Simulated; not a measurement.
# Mending a single-point calculation on Ti$_{4}$Al$_{9}$

System: Ti$_{4}$Al$_{9}$ (slab, 13 atoms in the cell).
Method of run A: DFT PBEsol, scalar-relativistic, plane waves, PAW, no spin polarisation.

The structure derives from an entry of the Crystallography Open Database. The run did not end well. Text and figures count atoms from 1; the logs count them from 0 in places.

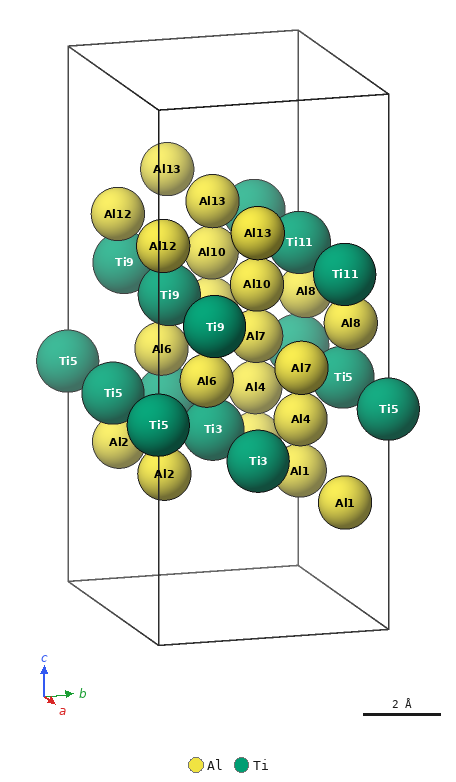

**Figure 1.** The structure (spheres-only view of the 2 × 1 repeat of the cell, with the vacuum cut short, seen slightly off an axis; atoms are numbered from 1 in the order of the input). An atom can appear more than once, as a periodic image.

**Input, run A**
```yaml
crystal:
  lattice:
    - [3.9724249786, 0.0, 0.0]
    - [0.0, 6.3340202875, 0.0]
    - [0.0, 0.0, 22.4223014059]
  atoms:
    - { symbol: Al, position: [0.0, 0.8103778562, 0.3344884124] }
    - { symbol: Al, position: [0.5, 0.1233989978, 0.3631059885] }
    - { symbol: Ti, position: [0.0, 0.432749588, 0.391387989] }
    - { symbol: Al, position: [0.5, 0.7155667843, 0.4172442062] }
    - { symbol: Ti, position: [0.0, 0.9983839807, 0.4431004235] }
    - { symbol: Al, position: [0.5, 0.3077345708, 0.4713824239] }
    - { symbol: Al, position: [0.0, 0.6207557124, 0.5] }
    - { symbol: Al, position: [0.5, 0.933776854, 0.5286175761] }
    - { symbol: Ti, position: [0.0, 0.2431274442, 0.5568995765] }
    - { symbol: Al, position: [0.5, 0.5259446405, 0.5827557938] }
    - { symbol: Ti, position: [0.0, 0.8087618369, 0.608612011] }
    - { symbol: Al, position: [0.5, 0.118112427, 0.6368940115] }
    - { symbol: Al, position: [0.0, 0.4311335686, 0.6655115876] }
basis:
  ecutwfc: 420
kpoints:
  mp_grid: { grid: [9, 6, 1] }
hamiltonian:
  xc: pbesol
scf:
  occupations: { method: gaussian, width: 0.1 }
  max_iter: 5
output:
  forces: true
  stress: true
  eigenvalues: true
efield:
  axis: 3
  dipole_correction: true
  ramp_width: 0.04
```

Launched with:
```bash
dft run input.yaml --threads 1 --pin off --max-ram 2560MiB --backend cpu --events-out ev --progress --plain --runs-dir out
```

Hardware: 1 thread of Arm Neoverse V1, 24 GiB of memory available, shared host.

**Output, shortened to warnings, some set-up lines, iterations and results (run A)**
```
Error: did not converge after 5 iterations: dr2 = 1.45e-5 (threshold 1.00e-7), under the density mixer `msr1`, which `scf.mixing.algorithm: auto` chose by the deck's other keys (type `scf.mixing.algorithm: msr1` to keep it); raise `scf.max_iter`, which need not help a stalled SCF, or adjust the mixing (`scf.mixing`) or, under a smearing, its width (`scf.occupations.width`, in either direction: …
Basis set: ecut = 420 eV, 11079 PW (Γ), exchange–correlation on 54×90×300 points (8 copies of the dense FFT grid, shifted against one another)
Symmetry: 2 space group operations
k-points: 20 of 54 (time reversal used)
Initial density: superposition of atomic densities (neutral atoms: chi_scale 0, normalization atom), corrected by the library's trained network
[...]
SCF iter   1: F=—  HF=-14615.314767 eV  |F-HF|=—  |Δ(HF+E_count)|=         —  Δρ=3.78e-3  dr2=1.44e-1  ethr=1.77e-3  p=-0.000 e·Å  D=-1.16e-11 V/Å  ΔV_dip=0.00 eV  …
SCF iter   2: F=—  HF=-14615.311167 eV  |F-HF|=—  |Δ(HF+E_count)|=   3.60e-3  Δρ=1.88e-3  dr2=1.82e-2  ethr=1.92e-4  p=0.000 e·Å  D=6.73e-6 V/Å  ΔV_dip=-0.00 eV  …
SCF iter   3: F=—  HF=-14615.306842 eV  |F-HF|=—  |Δ(HF+E_count)|=   4.33e-3  Δρ=5.77e-4  dr2=3.65e-3  ethr=2.42e-5  p=0.000 e·Å  D=4.32e-6 V/Å  ΔV_dip=-0.00 eV  …
SCF iter   4: F=—  HF=-14615.306608 eV  |F-HF|=—  |Δ(HF+E_count)|=   2.34e-4  Δρ=1.68e-4  dr2=2.14e-4  ethr=4.87e-6  p=0.000 e·Å  D=1.56e-6 V/Å  ΔV_dip=-0.00 eV  …
SCF iter   5: F=—  HF=-14615.306660 eV  |F-HF|=—  |Δ(HF+E_count)|=   5.13e-5  Δρ=3.46e-5  dr2=1.45e-5  ethr=2.86e-7  p=0.000 e·Å  D=7.23e-7 V/Å  ΔV_dip=-0.00 eV  …
Error: did not converge after 5 iterations: dr2 = 1.45e-5 (threshold 1.00e-7), under the density mixer `msr1`, which `scf.mixing.algorithm: auto` chose by the deck's other keys (type `scf.mixing.algorithm: msr1` to keep it); raise `scf.max_iter`, which need not help a stalled SCF, or adjust the …
```

Question: Diagnose this run and give a change of the input that cures it.

Answer: The run did not converge: “did not converge after 5 iterations: dr2 = 1.45e-5 (threshold 1.00e-7), under the density mixer `msr1`, which `scf.mixing.algorithm: auto` chose by the deck's other keys (type `scf.mixing.algorithm: msr1` to keep it) …” Its last values aren't those of a finished run. Likely cause: The residual was still falling when the limit of 5 iterations cut the run off.

A run of the same system that converges differs from this input as follows (lines with − go, lines with + come):
```diff
-  max_iter: 5
+  n_extra_bands: 30
```

**Output, shortened to warnings, some set-up lines, iterations and results (run B)**
```
Basis set: ecut = 420 eV, 11079 PW (Γ), exchange–correlation on 54×90×300 points (8 copies of the dense FFT grid, shifted against one another)
Symmetry: 2 space group operations
k-points: 20 of 54 (time reversal used)
Initial density: superposition of atomic densities (neutral atoms: chi_scale 0, normalization atom), corrected by the library's trained network
[...]
SCF iter   1: F=—  HF=-14615.311216 eV  |F-HF|=—  |Δ(HF+E_count)|=         —  Δρ=3.77e-3  dr2=1.43e-1  ethr=1.77e-3  p=-0.000 e·Å  D=-1.16e-11 V/Å  ΔV_dip=0.00 eV  …
SCF iter   2: F=—  HF=-14615.310672 eV  |F-HF|=—  |Δ(HF+E_count)|=   5.45e-4  Δρ=1.80e-3  dr2=1.68e-2  ethr=1.91e-4  p=0.000 e·Å  D=2.18e-5 V/Å  ΔV_dip=-0.00 eV  …
SCF iter   3: F=—  HF=-14615.306906 eV  |F-HF|=—  |Δ(HF+E_count)|=   3.77e-3  Δρ=5.96e-4  dr2=4.07e-3  ethr=2.23e-5  p=0.000 e·Å  D=1.01e-5 V/Å  ΔV_dip=-0.00 eV  …
SCF iter   4: F=—  HF=-14615.306581 eV  |F-HF|=—  |Δ(HF+E_count)|=   3.25e-4  Δρ=1.76e-4  dr2=2.24e-4  ethr=5.43e-6  p=0.000 e·Å  D=4.62e-6 V/Å  ΔV_dip=-0.00 eV  …
SCF iter   5: F=—  HF=-14615.306567 eV  |F-HF|=—  |Δ(HF+E_count)|=   1.41e-5  Δρ=3.97e-5  dr2=1.71e-5  ethr=2.98e-7  p=0.000 e·Å  D=2.38e-6 V/Å  ΔV_dip=-0.00 eV  …
SCF iter   6: F=—  HF=-14615.306666 eV  |F-HF|=—  |Δ(HF+E_count)|=   9.94e-5  Δρ=1.35e-5  dr2=1.62e-6  ethr=2.29e-8  p=0.000 e·Å  D=9.40e-7 V/Å  ΔV_dip=-0.00 eV  …
SCF iter   7: F=—  HF=-14615.306666 eV  |F-HF|=—  |Δ(HF+E_count)|=   3.16e-7  Δρ=3.78e-6  dr2=1.70e-7  ethr=2.16e-9  p=0.000 e·Å  D=4.53e-7 V/Å  ΔV_dip=-0.00 eV  …
SCF iter   8: F=-14615.306666 eV  HF=-14615.306666 eV  |F-HF|=1.13e-8  |Δ(HF+E_count)|=   9.43e-8  Δρ=1.10e-6  dr2=1.52e-8  ethr=1.33e-10  p=0.000 e·Å  D=1.97e-7 V/Å  …
SCF 1 converged in 8 iterations: F = -14615.306666 eV  dr2 = 1.52e-8
SCF converged after 8 iterations
Free energy (F): -14615.306666 eV
Harris-Foulkes:  -14615.306666 eV  (|F-HF|=1.13e-8)
Internal energy: -14615.261400 eV  (E = F + TS)
E sigma→0 (E₀):  -14615.284033 eV
Entropy (-TS):   -0.045266 eV (-3.482 meV/atom)
Fermi energy:    0.901277 eV
Dipole field:    D = -0.000002 V/Å  (p = -0.000006 e·Å, saw-weighted, corrected)
Work function:   Φ+ = 4.5001 eV   Φ− = 4.5001 eV
Levels:          The Fermi level and band energies are counted from a zero that moves with the ramp; work functions are not
--- Per-component energies (eV) ---
  E_band       = -1306.902473
  E_kinetic    = 1289.912839
  E_local      = -37733.939161  (includes V_loc(G=0)·N_el)
  E_nonlocal   = 137.959385
  E_hartree    = 18229.193424
  E_xc         = -735.666521
  E_vxc        = -740.698079  (∫ρ·V_xc dr)
  E_paw        = -8185.653591  (= ΣΔE_a)
  E_vpaw       = -718.541556  (= ΣTr[D̂ρ^β])
  E_aug_tail   = 0.000440  (compensation charges beyond the density's cutoff)
  E_efield     = 0.000000  (sawtooth field / dipole correction)
  E_vefield    = 0.000000  (∫n·V_field dr)
  E_ewald      = 12382.201995
  E_core_change = 0.729788  (= ΣΔE_core)
  E_smearing   = -0.045266  (= −TS)
  E_closure    = 0.000000  (closes the sum)
  Σ components = -14615.306666   (vs F -14615.306666, Δ=0.00e0)
--- Forces (eV/Å), atoms counted from 1 ---
  atom   1  Al     0.00000000     0.22621618    -0.06591425
  atom   2  Al     0.00000000     0.02231312     0.08804630
  atom   3  Ti     0.00000000    -0.65530413    -0.04532490
  atom   4  Al     0.00000000    -0.08133866    -0.40409354
  atom   5  Ti     0.00000000     0.48589465     0.58533753
  atom   6  Al     0.00000000     0.16188248    -0.17214226
  atom   7  Al     0.00000000    -0.00000034     0.00000098
  atom   8  Al     0.00000000    -0.16188262     0.17214404
  atom   9  Ti     0.00000000    -0.48589498    -0.58533739
  atom  10  Al     0.00000000     0.08133988     0.40409369
  atom  11  Ti     0.00000000     0.65530415     0.04532358
  atom  12  Al     0.00000000    -0.02231395    -0.08804628
  atom  13  Al     0.00000000    -0.22621649     0.06591421
  max |Σ_I F_I| component: 1.71e-6 eV/Å
--- Stress (GPa, compression-positive) ---
       -1.203609      -0.000000      -0.000000
       -0.000000      -2.128204       0.065316
       -0.000000       0.065317       0.112548
  P = ⅓ Tr σ = -1.0731 GPa (-10.731 kbar)
```

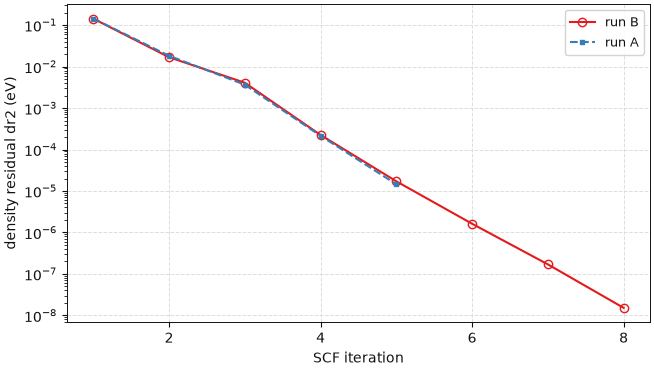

**Figure 2.** Convergence of the two runs: density residual dr2 against the SCF iteration. Run B takes 8 iterations in all, and run A stops after 5.

**The two runs side by side**

| quantity | run A | run B |
| --- | --- | --- |
| outcome | not converged | converged |
| free energy per atom (eV) | – | −1124.2544 |
| gap on the mesh (eV) | – | 0.00 |
| work function (eV) | – | 4.50 |
| largest force (eV/Å) | – | 0.761 |
| SCF iterations | – | 8 |
| irreducible k-points | – | 20 |
| plane waves at Γ | – | 11079 |
| wall time (shared host) | 75 s | 93 s |
